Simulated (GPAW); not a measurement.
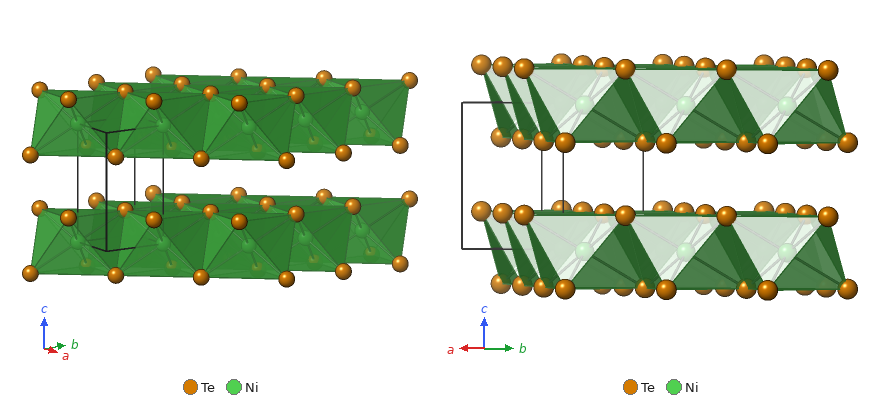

Polyhedra are drawn about Ni (bonds: Ni–Te below 2.9 Å); other atoms are plain spheres. Two views of the same piece.

The compound is NiTe2 (space group P-3m1, No. 164), taken as an entry of the Crystallography Open Database, as set up for an electronic-structure calculation.

Sharing among the drawn polyhedra:

```
site        polyhedron  corner-sharing neighbours  edge-sharing  face-sharing  bond (Å)
  Ni  NiTe6 octahedron                          0             6             0      2.59
```

They form layers of edge-sharing octahedra parallel to (001).

Run time: the PBE single point behind this (3 atoms in its input) took 2.1 min on one thread of Arm Neoverse V1. The host was shared with other jobs, which can slow a run.
